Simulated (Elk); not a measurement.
A structure file:

```cif
data_structure
_symmetry_space_group_name_H-M 'P 1'
_symmetry_Int_Tables_number 1
_cell_length_a 4.7852
_cell_length_b 4.7852
_cell_length_c 4.7852
_cell_angle_alpha 90.000
_cell_angle_beta 90.000
_cell_angle_gamma 90.000
_cell_volume 109.57
loop_
_atom_site_label
_atom_site_type_symbol
_atom_site_fract_x
_atom_site_fract_y
_atom_site_fract_z
_atom_site_occupancy
Yb1 Yb 0.00000 0.00000 0.00000 1
N1 N 0.50000 0.00000 0.00000 1
Yb2 Yb 0.00000 0.50000 0.50000 1
N2 N 0.50000 0.50000 0.50000 1
Yb3 Yb 0.50000 0.00000 0.50000 1
N3 N 0.00000 0.00000 0.50000 1
Yb4 Yb 0.50000 0.50000 0.00000 1
N4 N 0.00000 0.50000 0.00000 1
```

> What crystal do these data define?

The formula is YbN. Space group Fm-3m (No. 225), lattice face-centred cubic. This arrangement goes by the name rock salt (NaCl type). Atoms per cell: 8 (4 Yb, 4 N). Each Yb has six N in an octahedral arrangement at 2.39 Å. The coordination shell of N holds six Yb in an octahedral arrangement at 2.39 Å. The bonds build a three-dimensional framework.

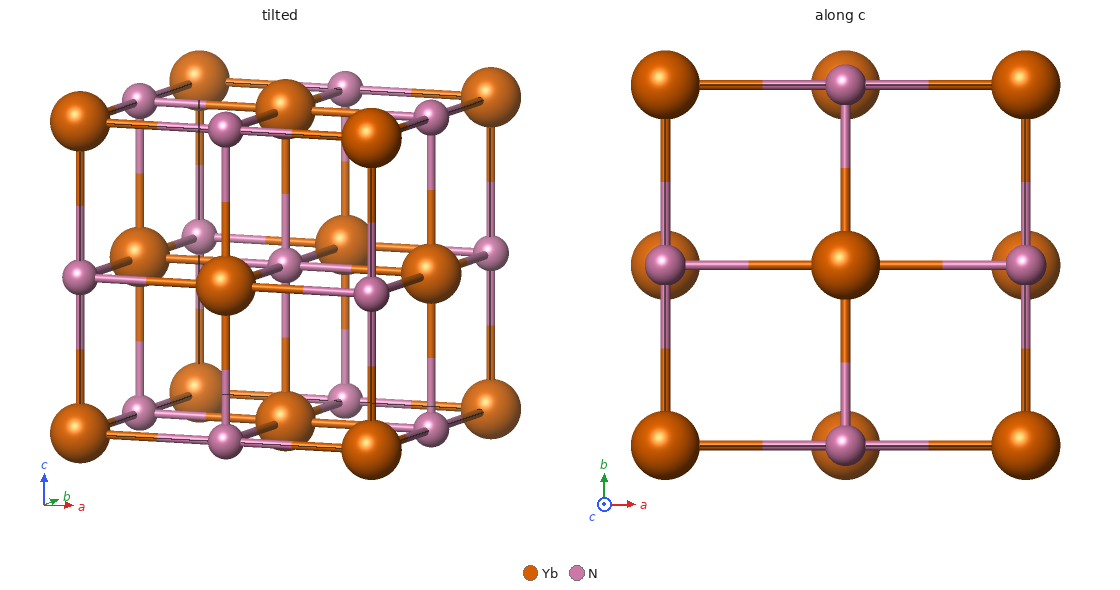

Drawn in the ball-and-stick manner and seen slightly off an axis and along the c axis. The conventional unit cell is drawn as a box.

The structure comes from a structure as deposited in the Crystallography Open Database. Earlier steps of the study may have refined or changed the cell and positions. It was run through Elk as a DFT input.

Cost: the Elk run behind this (2 atoms in its input) took 1.7 min of wall time on one thread (processor not recorded).
